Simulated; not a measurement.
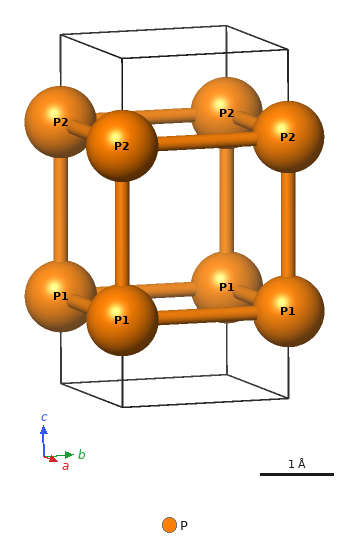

**Figure 1.** The input geometry (ball-and-stick view of the cell of the calculation, seen slightly off an axis; atoms are numbered from 1 in the order of the input). An atom can appear more than once, as a periodic image. Near neighbours in the periodic cell (some may lie outside the picture): P has 6 P at 2.42 to 2.44 Å.

Run report: P, single-point calculation

P (P2/m, 2 atoms in the cell), computed with DFT PBE, scalar-relativistic, plane waves, PAW, no spin polarisation.

The structure derives from a Materials Project entry. It belongs to a series of runs on one base structure; here: kmesh: [24, 24, 12] Gamma-centred. Figures and captions count atoms from 1; the log counts them from 0 in places.

### What the program printed
```
Engine: dft, aarch64-unknown-linux-gnu
Pseudopotentials: kind: paw
Pseudopotential: P, paw, valence charge 5, recommended cutoff 420 eV (normal), P.paw
Functional definition: PBE
  parameter kappa = 0.804
  parameter beta = 0.06672455060314922
  exchange = pbe_x(kappa = kappa, mu = beta*pi^2/3)
  correlation = pbe_c(beta = beta)
Crystal: 2 atoms, lattice volume = 28.691 Å³
Basis set: ecut = 420 eV, 545 PW (Γ), exchange–correlation on 36×36×72 points (8 copies of the dense FFT grid, shifted against one another)
Bands: 9, of which v1, the nominal top of the filled ones, is band 5 counted from 1 (4 counted from 0)
Symmetry: 4 space group operations
Space group: P2/m (ITA 10), of the structure as read, at distance tolerance 3.1e-5 Å
k-points: 1898 of 6912
Non-local potential: P, projectors of the file, l = 0: 2, l = 1: 2, l = 2: 2
PAW form: soft (Blöchl's): semilocal exchange-correlation on the pseudo side does not see the compensation charge
PAW one-centre angular grid: P, 110 points (default); XC on 64 Gauss nodes
Initial density: superposition of atomic densities (neutral atoms: chi_scale 0, normalization atom), corrected by the library's trained network
Initial wavefunctions: pseudopotential atomic-orbital guess
Functional: x = pbe(κ = 0.804, μ = 0.2195149727645171), c = pbe(β = 0.06672455060314922)
SCF iter   1: F=—  HF=-1511.155450 eV  |F-HF|=—  |Δ(HF+E_count)|=         —  Δρ=2.16e-3  dr2=8.04e-4  ethr=1.77e-3  ⟨swp⟩=6.0  Hψ=137758  notcnv=0
preconditioner: auto → none  [metal: Δε(μ)=0.005 eV  Ē_g=11.576 eV  σ=0.100 eV  W_gap=0.03  n_scr=2 (ndim 8)  ℏωp=21.9 eV  f_vac=0.000  D(μ)=0.80/eV (n_scr^D=2)  sad-step TF]
SCF iter   2: F=—  HF=-1511.155357 eV  |F-HF|=—  |Δ(HF+E_count)|=   9.38e-5  Δρ=1.37e-3  dr2=3.47e-4  ethr=8.04e-6  ⟨swp⟩=1.8  Hψ=36398  notcnv=0
SCF iter   3: F=—  HF=-1511.155386 eV  |F-HF|=—  |Δ(HF+E_count)|=   2.99e-5  Δρ=1.21e-4  dr2=1.92e-6  ethr=3.47e-6  ⟨swp⟩=1.3  Hψ=18358  notcnv=0
SCF iter   4: F=—  HF=-1511.155386 eV  |F-HF|=—  |Δ(HF+E_count)|=   6.40e-7  Δρ=1.76e-5  dr2=6.82e-8  ethr=1.92e-8  ⟨swp⟩=2.0  Hψ=26126  notcnv=0
iter 5 did not close the SCF: its close was put off for the readings that it lacked (scf_convergence_deferred on its scf_iter line)
SCF iter   5: F=-1511.155386 eV  HF=-1511.155386 eV  |F-HF|=2.40e-8  |Δ(HF+E_count)|=   4.45e-8  Δρ=6.25e-6  dr2=3.13e-8  ethr=6.82e-10  ⟨swp⟩=2.2  Hψ=25367  notcnv=0
SCF iter   6: F=-1511.155386 eV  HF=-1511.155386 eV  |F-HF|=7.81e-9  |Δ(HF+E_count)|=   4.25e-9  Δρ=3.60e-6  dr2=1.04e-8  ethr=3.13e-10  ⟨swp⟩=3.7  Hψ=82325  notcnv=0
SCF 1 converged in 6 iterations: F = -1511.155386 eV  dr2 = 1.04e-8
  greatest PAW one-centre occupation: 0.799 electrons in one spin orbital (limit 2), on the P atom at site 1 (counted from 0), in its partial waves of l = 0
SCF converged after 6 iterations
Free energy (F): -1511.155386 eV
Harris-Foulkes:  -1511.155386 eV  (|F-HF|=7.81e-9)
Internal energy: -1511.151371 eV  (E = F + TS)
E sigma→0 (E₀):  -1511.153378 eV
Entropy (-TS):   -0.004015 eV (-2.007 meV/atom)
Fermi energy:    11.251317 eV
--- Per-component energies (eV) ---
  E_band       = 44.572403
  E_kinetic    = 143.755890
  E_local      = -49.190854  (includes V_loc(G=0)·N_el)
  E_nonlocal   = 66.531494
  E_hartree    = 11.097748
  E_xc         = -124.580951
  E_vxc        = -123.866886  (∫ρ·V_xc dr)
  E_paw        = -1138.407800  (= ΣΔE_a)
  E_vpaw       = -14.852740  (= ΣTr[D̂ρ^β])
  E_aug_tail   = 0.000006  (compensation charges beyond the density's cutoff)
  E_ewald      = -420.356904
  E_smearing   = -0.004015  (= −TS)
  E_closure    = -0.000000  (closes the sum)
  Σ components = -1511.155386   (vs F -1511.155386, Δ=0.00e0)
--- Forces (eV/Å), atoms counted from 1 ---
  atom   1  P     -0.00012143     0.00000000    -0.00778514
  atom   2  P      0.00012143     0.00000000     0.00778514
  max |Σ_I F_I| component: 0.00e0 eV/Å
--- Stress (GPa, compression-positive) ---
        2.357820       0.000000       0.221031
        0.000000       1.433577       0.000000
        0.221031       0.000000       2.302925
  P = ⅓ Tr σ = 2.0314 GPa (20.314 kbar)
--- Band table (eV; the first three rows and the last of 1898) ---
  k-point 0: bands = ["-5.3997", "-0.9725", "2.4537", "16.2030", "16.4104", "16.4517", "17.9247", "17.9890", "19.1113"]
  k-point 1: bands = ["-5.3595", "-1.1947", "2.7518", "15.4586", "16.2348", "16.4764", "17.9741", "18.8769", "19.0202"]
  k-point 2: bands = ["-5.2389", "-1.7087", "3.4930", "13.9871", "16.3299", "16.5711", "18.0690", "18.7739", "19.0095"]
  k-point 1897: bands = ["5.1548", "5.2163", "7.0193", "7.0533", "7.1292", "7.1632", "13.4817", "13.5118", "15.8602"]
```

This output came from the following input.

### The input
```yaml
crystal:
  lattice:
    - [2.4246941115, 0.0, 0.0]
    - [0.0, 2.4385351442, 0.0]
    - [-0.0203144631, 0.0, 4.8524328982]
  atoms:
    - { symbol: P, position: [0.99999997, 0.0, 0.25057464] }
    - { symbol: P, position: [3.0e-08, 0.0, 0.74942536] }
basis:
  ecutwfc: 420
kpoints:
  mp_grid: { grid: [24, 24, 12] }
hamiltonian:
  xc: pbe
scf:
  occupations: { method: gaussian, width: 0.1 }
output:
  forces: true
  stress: true
  eigenvalues: true
```

Run as:
```bash
dft run input.yaml --threads 2 --pin off --max-ram 2560MiB --backend cpu --events-out ev --progress --plain --runs-dir out
```

### Summary

- outcome: converged
- space group (tolerance 0.01 Å): P2/m (10)
- electrons treated: 10
- free energy: −1511.1554 eV
- Fermi energy: 11.251 eV
- gap on the k-point mesh: none (metallic)
- pressure: 2.03 GPa
- largest force (length of the vector): 0.008 eV/Å
- hardware: 2 threads of Arm Neoverse N1, 54 GiB of memory available, shared host
- wall time: 28 s (CPU time 54 s)
- peak memory: 0.76 GiB
